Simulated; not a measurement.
System: NaTl, space group Fd-3m (No. 227).

Starting cell:
```xyz
4
Lattice="0.0000 3.7460 3.7460 3.7460 0.0000 3.7460 3.7460 3.7460 0.0000" Properties=species:S:1:pos:R:3 pbc="T T T"
Na    3.7460    3.7460    3.7460
Na    5.6191    5.6191    5.6191
Tl    0.0000    0.0000    0.0000
Tl    1.8730    1.8730    1.8730
```

One of the inputs:
```
crystal:
  lattice:
    - [0.0, 3.7460483107, 3.7460483107]
    - [3.7460483107, 0.0, 3.7460483107]
    - [3.7460483107, 3.7460483107, 0.0]
  atoms:
    - { symbol: Na, position: [0.5, 0.5, 0.5] }
    - { symbol: Na, position: [0.75, 0.75, 0.75] }
    - { symbol: Tl, position: [0.0, 0.0, 0.0] }
    - { symbol: Tl, position: [0.25, 0.25, 0.25] }
basis:
  ecutwfc: 500
kpoints:
  mp_grid: { grid: [12, 12, 12] }
hamiltonian:
  xc: r2scan
scf:
  occupations: { method: gaussian, width: 0.1 }
output:
  forces: true
  stress: true
  eigenvalues: true
```

Run as:
```bash
dft run input.yaml --threads 1 --pin off --max-ram 2560MiB --backend cpu --events-out ev --progress --plain --runs-dir out
```

Computed with an electronic-structure code: energy, stress and cell of a relaxed crystal along a series of strains, atoms and what the cell freedom names relaxed within the symmetry; stress is positive in compression; plane waves with PAW datasets, Γ-centred k mesh; energies extrapolated to zero smearing. Level: r2SCAN, no spin polarisation.

wave cutoff 500 eV; k mesh 12×12×12; occupations Gaussian; smearing width 0.1 eV; strain kind isotropic; cell freedom cell held, all vectors scaled.

The stress yy equals the stress xx; the stress zz equals the stress xx.

Predict the energy change and stress xx against strain. The strain takes the values −3, −2, −1, 0, 1, 2, 3 %.

The energy rises on both sides of the starting structure, which is therefore the lowest of these points. The energy change is 17.04 meV/atom at strain −3 % and 14.50 meV/atom at 3 %; the lowest computed point is at strain 0 % (0.00 meV/atom), and no other minimum shows. The stress xx falls from 2.67 GPa at strain −3 % to −1.71 GPa at 3 %, and changes sign near 0 %. The solid is metallic at every point.

| strain (%) | energy change (meV/atom) | stress xx (GPa) |
| --- | --- | --- |
| −3 | 17.04 | 2.67 |
| −2 | 7.10 | 1.63 |
| −1 | 1.59 | 0.73 |
| 0 | 0.00 | −0.03 |
| 1 | 1.87 | −0.68 |
| 2 | 6.82 | −1.24 |
| 3 | 14.50 | −1.71 |

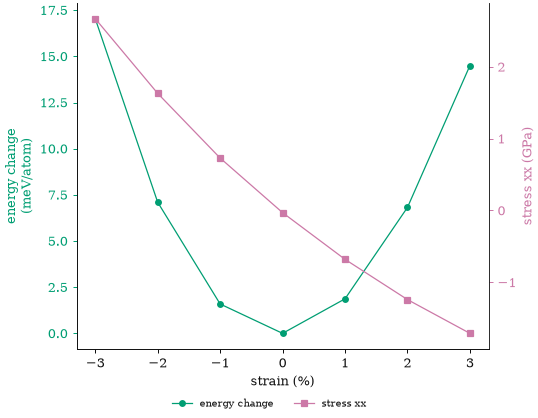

Time and hardware: 7 timed runs behind this (r2SCAN single point; inputs of 4 atoms) needed 26 to 38 s of wall time each (median 28 s), on one thread of Arm Neoverse V1. The hosts were shared, so the times are rough. The program was a development build.
